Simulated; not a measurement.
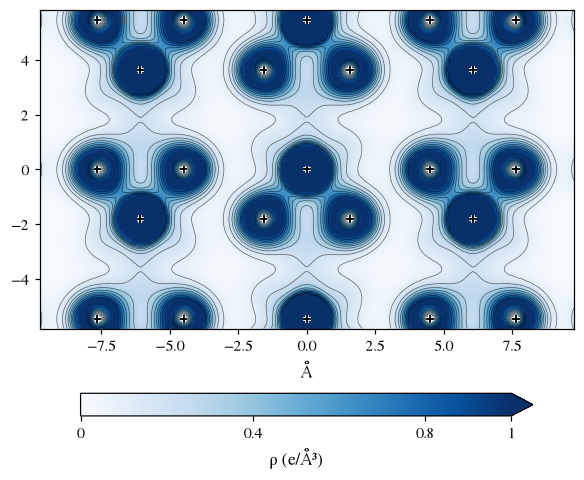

The valence pseudo-density on a plane through atoms (crosses mark nuclei in the plane).

Method: DFT PBE+D3(BJ), scalar-relativistic, plane waves, PAW.

Candidates:
A. CdTe, a = 6.52 Å, b = 6.52 Å, c = 6.52 Å, α = 90.00°, β = 90.00°, γ = 90.00°. Space group F-43m.
B. WS2, a = 3.15 Å, b = 3.15 Å, c = 18.81 Å, α = 90.00°, β = 90.00°, γ = 120.00°. Space group P-6m2; a cell that goes back to a database of computed crystals (as listed there, or changed since), not necessarily the ambient phase.

Question: Which candidate gave the map?

Answer: Candidate B: WS2 on the (110) plane of the conventional cell, which holds W and S. W–S (2.41 Å): ρ is about 0.63 e/Å³ halfway.

Of two timed runs behind this (PBE+D3(BJ) cell relaxation), the shorter took 6.5 s of wall time and the longer 19 s, on 4 threads of Arm Neoverse V1 or Arm Neoverse V2. Shared hosts; development build.
